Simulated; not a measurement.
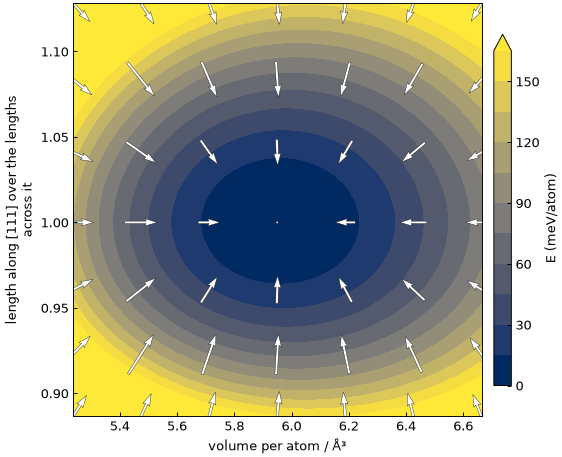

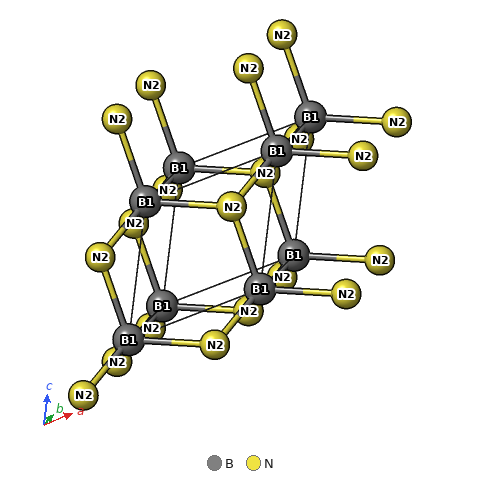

Energy landscape of BN (F-43m, No. 216; 2 atoms in the cell). The energy is mapped over volume and the cell's shape. First axis: volume per atom. Second axis: length along [111] over the lengths across it, relative to the cubic cell. Nothing is relaxed (fractional coordinates fixed). The scan uses a 7 × 7 grid. Points are written as (first, second). Energies are in meV/atom, from the lowest grid point. These are results of DFT PBE, scalar-relativistic, plane waves, PAW, not measurements. Settings: cutoff 520 eV, k-mesh 12×12×12, gaussian smearing 0.05 eV, no spin polarisation.

In the figure: filled contours, arrows along the force (downhill), their lengths compressed, one colour for all values above the top of the scale. Between grid points the surface is interpolated. The second picture is the structure at the lowest point

Summarise what can be read from the map.

The lowest grid point is at (5.950 Å³, 1.000). It is the only kind of minimum in the scanned range. The highest grid point, (5.236 Å³, 0.886), lies 325 meV/atom above the lowest. Round the minimum the two coordinates are nearly uncoupled. The gap on the k-mesh is 4.5 eV at the lowest point and runs from 3.8 to 4.6 eV over the map.

The input of one point:

```yaml
crystal:
  lattice:
    - [0.0, 1.812081026, 1.812081026]
    - [1.812081026, 0.0, 1.812081026]
    - [1.812081026, 1.812081026, 0.0]
  atoms:
    - { symbol: B, position: [0.0, 0.0, 0.0] }
    - { symbol: "N", position: [0.75, 0.75, 0.75] }
basis:
  ecutwfc: 520.0
kpoints:
  mp_grid: { grid: [12, 12, 12] }
hamiltonian:
  xc: pbe
  pseudopotentials: { kind: paw, paw: { folder: soft_1 } }
scf:
  occupations: { method: gaussian, width: 0.05 }
output:
  forces: true
  stress: true
  eigenvalues: true
  write_density: true
  write_potential: true
  elf: true
  volumetric_format: npy
```

Each point was launched as `dft run input.yaml --threads 1 --pin off --max-ram 2048MiB --backend cpu --events-out ev --progress --plain --runs-dir out`. Time for the 49 points that were run: 4.2 min on 1 thread of Arm Neoverse N1, with other jobs on the host.
